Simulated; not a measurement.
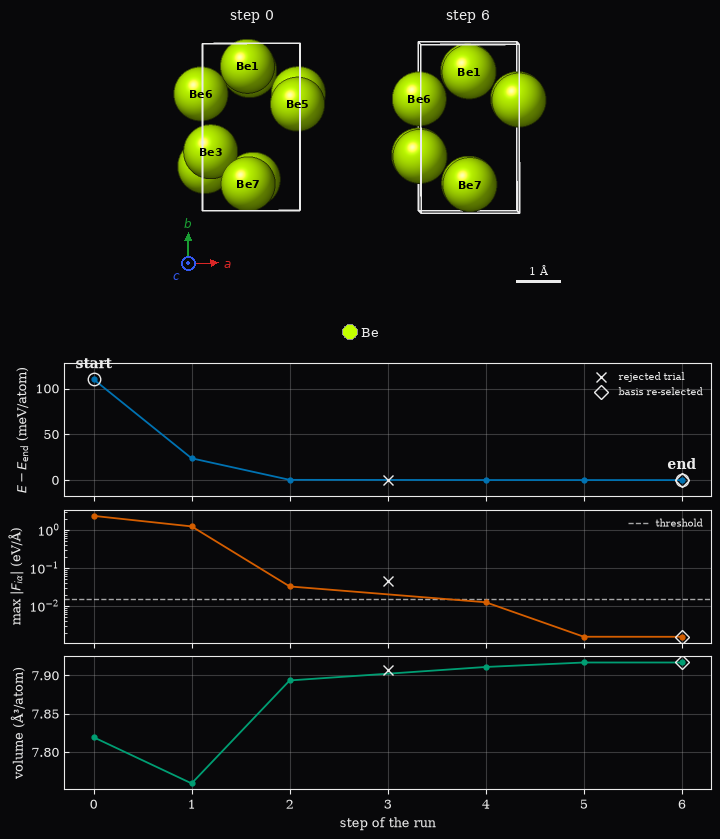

First and last geometry of a relaxation of crystalline Be (built on the database_194 type) (coarse preliminary run), with the history of the run. The picture is a spheres-only view of the cell of the calculation, seen along the c axis.

The calculation used an electronic-structure code, DFT PBE, scalar-relativistic, plane waves, PAW. Settings: plane-wave cutoff 420 eV; k-point mesh 10 × 6 × 4; occupations gaussian; smearing width 0.1 eV; no spin polarisation; cell and atoms relaxed; force threshold 0.015 eV/Å; at most 120 steps.

> Read the history and describe the run.

It converged. The energy falls by 110 meV per atom in 4 accepted moves (6 points after the start). The largest force component goes from 2.4 to 0.0015 eV/Å. The pressure goes from 5.14 to 0.02 GPa. The line search rejected the trial step at point 3 of the run, counted from 0. The SCF was repeated once at an unchanged geometry on a basis and grid sized afresh for the cell, which shifted the energy by less than 0.05 meV per atom at most. The atom that moves furthest relative to the cell is a Be atom (0.29 Å roughly along [−1 3 1]). Cell: a 2.259 → 2.282 Å (+1.0 %), b 3.876 → 3.914 Å (+1.0 %), c 7.147 → 7.091 Å (−0.8 %), α 89.0° → 90.0°, β 91.0° → 90.0°, γ 89.8° → 90.0°. Volume +1.2 %. Among the contacts that change: Be–Be 2.552 → 2.208 Å, Be–Be 1.955 → 2.265 Å, Be–Be 2.543 → 2.265 Å, Be–Be 1.991 → 2.203 Å. The space group (tolerance 0.01 Å) goes from P1 (No. 1) to Cmcm (No. 63).

Cost: the PBE cell relaxation behind this (8 atoms in its input) took 88 s of wall time on one thread (processor not recorded). The program was a development build.
